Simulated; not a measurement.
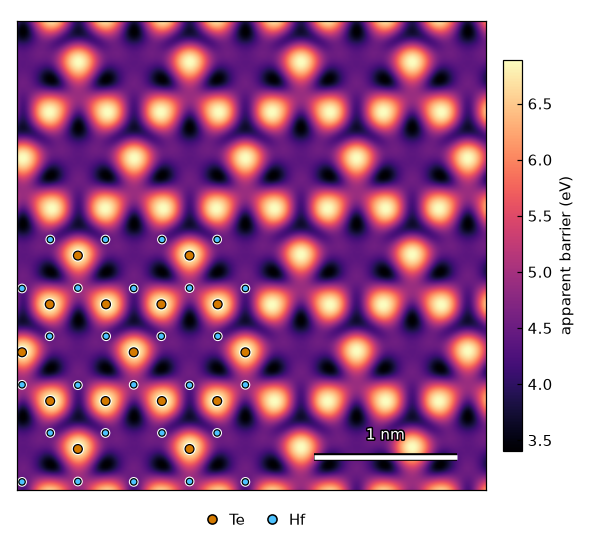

Map of the apparent barrier height, 0.952 eV Å² × (d ln I/dz)², 3.0 Å above monolayer HfTe2 with one Te vacancy in a 2 × 2 cell at −0.25 V; lighter colours are higher.

The STM signal is simulated in the Tersoff–Hamann approximation. Bias windows are sharp sums over the levels of the k mesh.

Method: DFT PBE+D3(BJ), scalar-relativistic, plane waves, PAW. Cutoff 420 eV, 9 × 9 k-points, Gaussian smearing 0.05 eV, dipole correction. The defects repeat every 7.8 Å and interact, so states at the Fermi level and the work function belong to this dense array. Collinear spin, net moment 1.5 μB a cell; the stability of this spin state wasn't checked. Spin–orbit coupling is left out; with Te and Hf it can shift levels and gaps. The run warns that the functional's potential is rough in the thin density of the vacuum, where the tip is; weak contrasts and barriers may feel it.

> Where is the apparent barrier highest and lowest, and over what range?

It is highest, 6.9 eV, over the top Te atoms, and lowest, 3.4 eV, over points 2.2 Å to the side of the top Te atoms. The vacuum level lies 4.47 eV above zero bias. The high values lie on or round the bright spots: there the density falls fastest, as the corrugation dies out with height.

Timing: 3 timed runs behind this (inputs of 3 to 11 atoms) took 8.2 to 70 s of wall time each, on 4 threads of AMD EPYC 9R45 (Zen 5). For example: PBE+D3(BJ) relaxation, 70 s. Launch command: `dft run input.yaml --threads 4 --pin off --max-ram 8847MiB --backend cpu --events-out ev --progress --plain --runs-dir out`. The hosts were shared, so the times are rough. The program was a development build.
